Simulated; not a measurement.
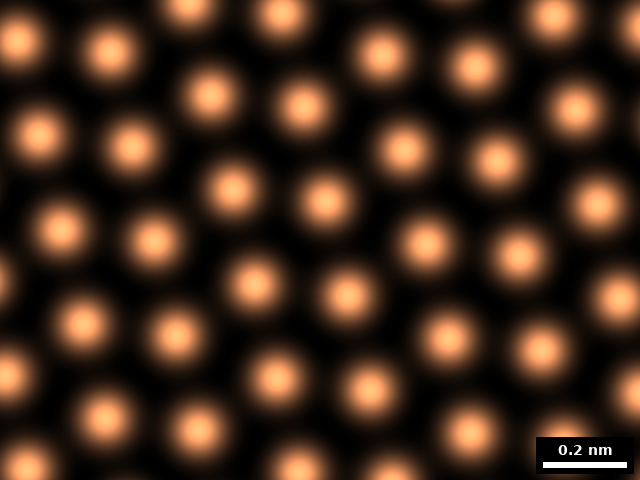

An image along [100] of one of the structures below (computed or model cells, partly hypothetical, each in its standard cell). Simulated as the projected potential of neutral atoms (B = 0.3 Å²) blurred by a 0.82 Å probe, the thin-sample limit of integrated differential phase contrast.

A. Ge
Space group Fm-3m (No. 225). a = 4.199 Å, b = 4.199 Å, c = 4.199 Å, α = 90.00°, β = 90.00°, γ = 90.00°
```tsv
atom	site	symmetry	x	y	z
Ge	4a	m-3m	0.0000	0.0000	0.0000
```

B. Ru
Space group P6_3/mmc (No. 194). a = 2.724 Å, b = 2.724 Å, c = 4.286 Å, α = 90.00°, β = 90.00°, γ = 120.00°
```tsv
atom	site	symmetry	x	y	z
Ru	2c	-6m2	0.3333	0.6667	0.2500
```

C. Ru
Space group Pm-3m (No. 221). a = 2.490 Å, b = 2.490 Å, c = 2.490 Å, α = 90.00°, β = 90.00°, γ = 90.00°
| atom | site | symmetry | x | y | z |
| --- | --- | --- | --- | --- | --- |
| Ru | 1a | m-3m | 0.0000 | 0.0000 | 0.0000 |

D. Ru
Space group Fm-3m (No. 225). a = 3.811 Å, b = 3.811 Å, c = 3.811 Å, α = 90.00°, β = 90.00°, γ = 90.00°
```json
{"atom": "Ru", "site": "4a", "symmetry": "m-3m", "x": "0.0000", "y": "0.0000", "z": "0.0000"}
```

> Which structure was imaged?

B, Ru. Along [100] the projected cells are A 2.10 × 2.10 Å, 90°; B 2.36 × 4.29 Å, 90°; C 2.49 × 2.49 Å, 90°; D 1.91 × 1.91 Å, 90°. The image repeats as B does.

Structure B: the end point of a relaxation with DFT, PBE, plane waves (420 eV) with PAW, scalar-relativistic.

Cost: 4 timed runs behind this took 2.9 to 9.2 s of wall time each, on 2 to 4 threads of various Arm Neoverse and Intel Xeon processors (where recorded). Some hosts were shared with other jobs. The program was a development build.
